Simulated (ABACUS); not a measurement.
Electronic-structure run of HgTe (part 2 of 2)

The same run, continued: HgTe (F-43m, 2 atoms in the cell); Kohn-Sham DFT of a periodic cell, r2SCAN, SG15 ONCV 1.2 PBE, no spin polarisation (ABACUS 3.10.1); cutoff 1306.15 eV, fermi-dirac of 0.05 eV. The structure derives from an entry of the Crystallography Open Database. It belongs to a series of runs on one base structure; here: bands on the converged density.

Geometry of the input (Å; fractional positions):
```
0.0000  3.2145  3.2145
3.2145  0.0000  3.2145
3.2145  3.2145  0.0000
Hg 0.0000  0.0000  0.0000
Te 0.2500  0.2500  0.2500
```

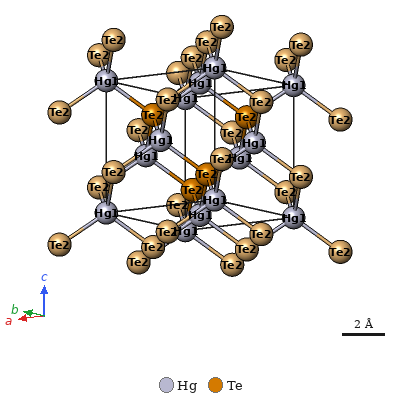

The structure as given in the input (ball-and-stick view of the cell 4 times as large as that of the calculation, set on its symmetry axes, seen at an oblique angle; neighbours outside the cell are drawn fainter; atoms are numbered from 1 in the order of the input). An atom can appear more than once, as a periodic image.

## What the program printed, continued
```
 k(2/102) Iter steps (avg)=14 threshold=1e-07
 k(3/102) Iter steps (avg)=14 threshold=1e-07
 k(4/102) Iter steps (avg)=14 threshold=1e-07
 k(5/102) Iter steps (avg)=14 threshold=1e-07
 k(6/102) Iter steps (avg)=14 threshold=1e-07
 k(7/102) Iter steps (avg)=15 threshold=1e-07
 k(8/102) Iter steps (avg)=19 threshold=1e-07
 k(9/102) Iter steps (avg)=21 threshold=1e-07
 k(10/102) Iter steps (avg)=22 threshold=1e-07
 k(11/102) Iter steps (avg)=22 threshold=1e-07
 k(12/102) Iter steps (avg)=24 threshold=1e-07
 k(13/102) Iter steps (avg)=23 threshold=1e-07
 k(14/102) Iter steps (avg)=21 threshold=1e-07
 k(15/102) Iter steps (avg)=20 threshold=1e-07
 k(16/102) Iter steps (avg)=20 threshold=1e-07
 k(17/102) Iter steps (avg)=20 threshold=1e-07
 k(18/102) Iter steps (avg)=20 threshold=1e-07
 k(19/102) Iter steps (avg)=22 threshold=1e-07
 k(20/102) Iter steps (avg)=20 threshold=1e-07
 k(21/102) Iter steps (avg)=21 threshold=1e-07
 k(22/102) Iter steps (avg)=18 threshold=1e-07
 k(23/102) Iter steps (avg)=19 threshold=1e-07
 k(24/102) Iter steps (avg)=18 threshold=1e-07
 k(25/102) Iter steps (avg)=17 threshold=1e-07
 k(26/102) Iter steps (avg)=18 threshold=1e-07
[... levels at 26 k points of this process ...]

 Density error is 0.00000000000
                          Error Threshold = 1.00000000000e-07
----------------------------------------------------------
     Energy           Rydberg                 eV
----------------------------------------------------------
 E_KohnSham     -484.2742630375      -6588.8893720608
 E_KS(sigma->0) -484.2740625227      -6588.8866439173
 E_Harris       -484.2742630375      -6588.8893720608
 E_band         -56.9253636561       -774.5093064453
 E_one_elec     -303.8490551759      -4134.0784823081
 E_Hartree      154.6671366496       2104.3543517787
 E_xc           -45.2825544900       -616.1007610596
 E_Ewald        -289.8093889916      -3943.0590241848
 E_entropy(-TS) -0.0004010295        -0.0054562869
 E_descf        0.0000000000         0.0000000000
 E_exx          0.0000000000         0.0000000000
 E_Fermi        0.6759131248         9.1962698502
----------------------------------------------------------

 charge density convergence is achieved
 final etot is -6588.8893721 eV
 EFERMI = 9.1962698502 eV

 STATE ENERGY(eV) AND OCCUPATIONS    NSPIN == 1
 1/26 kpoint (Cartesian) = 0.0000 0.0000 0.0000 (7119 pws)
       1       -108.921      0.0196078
       2       -56.1983      0.0196078
       3       -56.1983      0.0196078
       4       -56.1983      0.0196078
       5       -27.1162      0.0196078
       6       -27.1162      0.0196078
       7       -27.1162      0.0196078
       8       -27.1001      0.0196078
       9       -27.1001      0.0196078
      10       -3.52228      0.0196078
      11        1.52706      0.0196078
      12        1.52706      0.0196078
      13        1.52706      0.0196078
      14        2.12408      0.0196078
      15        2.12408      0.0196078
      16        8.53094      0.0196078
      17        9.13415      0.0152152
      18        9.13415      0.0152152
      19        9.13415      0.0152152
      20        13.8874    3.51152e-43
      21        13.8874    3.51152e-43
      22        13.8874    3.51152e-43
      23        16.0346    7.85632e-62
      24        19.6935        0.00000
      25        19.6935        0.00000
      26        19.7326        0.00000
      27        19.7326        0.00000
      28        19.7326        0.00000

 2/26 kpoint (Cartesian) = 0.0000 0.015555 0.0000 (7151 pws)
       1       -108.921      0.0196078
       2       -56.1983      0.0196078
       3       -56.1983      0.0196078
       4       -56.1983      0.0196078
       5       -27.1162      0.0196078
       6       -27.1162      0.0196078
       7       -27.1162      0.0196078
       8       -27.1001      0.0196078
       9       -27.1001      0.0196078
      10       -3.50447      0.0196078
      11        1.52826      0.0196078
      12        1.53476      0.0196078
      13        1.53476      0.0196078
      14        2.12123      0.0196078
      15        2.12570      0.0196078
      16        8.11990      0.0196078
      17        9.04907      0.0186271
      18        9.04907      0.0186271
      19        9.54040    2.00854e-05
      20        13.6959    1.61874e-41
      21        13.9974    3.89212e-44
      22        13.9974    3.89212e-44
      23        16.3195    2.63407e-64
      24        18.7967    8.02469e-86
      25        19.7052        0.00000
      26        19.8088        0.00000
      27        19.8088        0.00000
      28        20.4150        0.00000

 3/26 kpoint (Cartesian) = 0.0000 0.031109 0.0000 (7131 pws)
       1       -108.921      0.0196078
       2       -56.1983      0.0196078
       3       -56.1983      0.0196078
       4       -56.1983      0.0196078
       5       -27.1163      0.0196078
       6       -27.1161      0.0196078
       7       -27.1161      0.0196078
       8       -27.1001      0.0196078
       9       -27.1000      0.0196078
      10       -3.45228      0.0196078
      11        1.53289      0.0196078
      12        1.55750      0.0196078
      13        1.55750      0.0196078
      14        2.11342      0.0196078
      15        2.13043      0.0196078
      16        7.51074      0.0196078
      17        8.81839      0.0195976
      18        8.81839      0.0195976
      19        10.1249    1.68600e-10
      20        13.3060    3.93902e-38
      21        14.3037    8.50531e-47
      22        14.3037    8.50531e-47
      23        16.9770    5.12999e-70
      24        17.9405    2.19141e-78
      25        19.7402        0.00000
      26        20.0359        0.00000
      27        20.0359        0.00000
      28        20.7900        0.00000

 4/26 kpoint (Cartesian) = 0.0000 0.046664 0.0000 (7115 pws)
       1       -108.921      0.0196078
       2       -56.1984      0.0196078
       3       -56.1983      0.0196078
       4       -56.1983      0.0196078
       5       -27.1164      0.0196078
       6       -27.1160      0.0196078
       7       -27.1160      0.0196078
       8       -27.1001      0.0196078
       9       -27.0999      0.0196078
      10       -3.36940      0.0196078
      11        1.54371      0.0196078
      12        1.59409      0.0196078
      13        1.59409      0.0196078
      14        2.10296      0.0196078
      15        2.13780      0.0196078
      16        6.88929      0.0196078
      17        8.49571      0.0196078
      18        8.49571      0.0196078
      19        10.6677    3.24853e-15
      20        12.9201    8.86116e-35
      21        14.7556    1.01039e-50
      22        14.7556    1.01039e-50
      23        17.1322    2.30216e-71
      24        17.9254    2.96477e-78
      25        19.7978        0.00000
      26        20.4095        0.00000
      27        20.4095        0.00000
      28        21.1039        0.00000

 5/26 kpoint (Cartesian) = 0.0000 0.062218 0.0000 (7099 pws)
       1       -108.921      0.0196078
       2       -56.1984      0.0196078
       3       -56.1983      0.0196078
       4       -56.1983      0.0196078
       5       -27.1166      0.0196078
       6       -27.1159      0.0196078
       7       -27.1159      0.0196078
       8       -27.1001      0.0196078
       9       -27.0998      0.0196078
      10       -3.26208      0.0196078
      11        1.56427      0.0196078
      12        1.64243      0.0196078
      13        1.64243      0.0196078
      14        2.09450      0.0196078
      15        2.14711      0.0196078
      16        6.27382      0.0196078
      17        8.13328      0.0196078
      18        8.13328      0.0196078
      19        11.0881    7.24344e-19
      20        12.6247    3.26374e-32
      21        15.3058    1.68052e-55
      22        15.3058    1.68052e-55
      23        16.6502    3.53403e-67
      24        18.8675    1.94420e-86
      25        19.8762        0.00000
      26        20.9207        0.00000
      27        20.9207        0.00000
      28        21.4870        0.00000

 6/26 kpoint (Cartesian) = 0.0000 0.077773 0.0000 (7131 pws)
       1       -108.921      0.0196078
       2       -56.1984      0.0196078
       3       -56.1984      0.0196078
       4       -56.1984      0.0196078
       5       -27.1168      0.0196078
       6       -27.1158      0.0196078
       7       -27.1158      0.0196078
       8       -27.1001      0.0196078
       9       -27.0997      0.0196078
      10       -3.13919      0.0196078
      11        1.59671      0.0196078
      12        1.69924      0.0196078
      13        1.69924      0.0196078
      14        2.09643      0.0196078
      15        2.15745      0.0196078
      16        5.67220      0.0196078
      17        7.77081      0.0196078
      18        7.77081      0.0196078
      19        11.3116    8.30231e-21
      20        12.4487    1.10201e-30
      21        15.9212    7.58795e-61
      22        15.9212    7.58795e-61
      23        16.4254    3.16719e-65
      24        19.8793        0.00000
      25        19.9721        0.00000
      26        21.5544        0.00000
      27        21.5544        0.00000
      28        21.9882        0.00000

[... levels at 20 further k points ...]

 --------------------------------------------
 !FINAL_ETOT_IS -6588.889372060799 eV
 --------------------------------------------

 Output bands in file: OUT.HgTe/BANDS_1.dat
```

## Standard output
```
ABACUS v3.10.1

               Atomic-orbital Based Ab-initio Computation at UStc

 dft_functional readin is: MGGA_X_R2SCAN+MGGA_C_R2SCAN
 dft_functional in pseudopot file is: PBE
 Please make sure this is what you need
 dft_functional readin is: MGGA_X_R2SCAN+MGGA_C_R2SCAN
 dft_functional in pseudopot file is: PBE
 Please make sure this is what you need

%%%%%%%%%%%%%%%%%%%%%%%%%%%%%%%%%%%%%%%%%%%%%%%%%%%%%%%%%%%%%%%%%%%%%%%%%%%%%%%%%%%%%%%%%%%%%%%%%%%%%%%%%
 Warning: the number of valence electrons in pseudopotential > 12 for Hg: [Xe] 4f14 5d10 6s2
 Warning: the number of valence electrons in pseudopotential > 6 for Te: [Kr] 4d10 5s2 5p4
 Pseudopotentials with additional electrons can yield (more) accurate outcomes, but may be less efficient.
 If you're confident that your chosen pseudopotential is appropriate, you can safely ignore this warning.
%%%%%%%%%%%%%%%%%%%%%%%%%%%%%%%%%%%%%%%%%%%%%%%%%%%%%%%%%%%%%%%%%%%%%%%%%%%%%%%%%%%%%%%%%%%%%%%%%%%%%%%%%

 UNIFORM GRID DIM        : 54 * 54 * 54
 UNIFORM GRID DIM(BIG)   : 54 * 54 * 54
func,idMGGA_X_R2SCAN 497
func,idMGGA_C_R2SCAN 498
 ---------------------------------------------------------
 ---------------------------------------------------------
 SPIN    KPOINTS         PROCESSORS  THREADS
 1       102             4           4
 ---------------------------------------------------------
 Use plane wave basis
 ---------------------------------------------------------
 ELEMENT NATOM       XC
 Hg      1
 Te      1
 ---------------------------------------------------------
 Initial plane wave basis and FFT box
 ---------------------------------------------------------
 -------------------------------------------
 NONSELF-CONSISTENT :
 -------------------------------------------
 START CHARGE      : file
 ITER       ETOT/eV          EDIFF/eV         DRHO         DKIN
 DA1     -6.58888937e+03   0.00000000e+00   0.0000e+00   0.0000e+00
```
